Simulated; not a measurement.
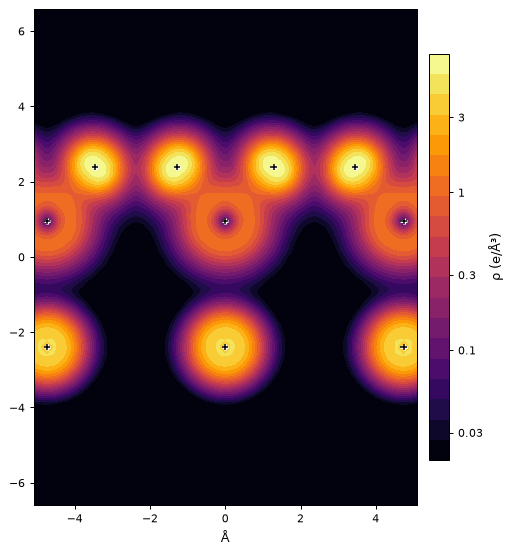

The valence charge density (pseudo) on a plane through atoms (crosses mark nuclei in the plane).

The calculation used DFT PBE, scalar-relativistic, plane waves, PAW.

Candidates:
A. Al3GaN4, a = 6.24 Å, b = 6.24 Å, c = 8.48 Å, α = 90.00°, β = 90.00°, γ = 120.00°. Space group R3m; a structure from a database of computed crystals, not necessarily the ambient phase; changed on purpose from its base cell (equal engineering shear yz, xz and xy +0.0733, equal normal strain along x, y and z +0.0300); computed pressure about −11 GPa in this cell.
B. KBrO (slab), a = 4.74 Å, b = 4.74 Å, c = 21.34 Å, α = 90.00°, β = 90.00°, γ = 90.00°. Not relaxed (largest force component 1.7 eV/Å); spin-polarised.

**Which system is this?**

Candidate B: KBrO on the (010) plane of the calculation cell, a cut from vacuum to vacuum, which holds K, Br and O. Br–O (1.93 Å): the density is about 0.93 e/Å³ at the midpoint. K–Br (3.34 Å): the density is about 0.06 e/Å³ at the midpoint.

Timing: of two timed runs behind this (PBE single point; inputs of 6 to 8 atoms), the shorter needed 13 s of wall time and the longer 39 s, on 2 to 4 threads of Intel Xeon at 2.5 GHz (Skylake/Cascade Lake). The hosts were shared, so the times are rough. The program was a development build.
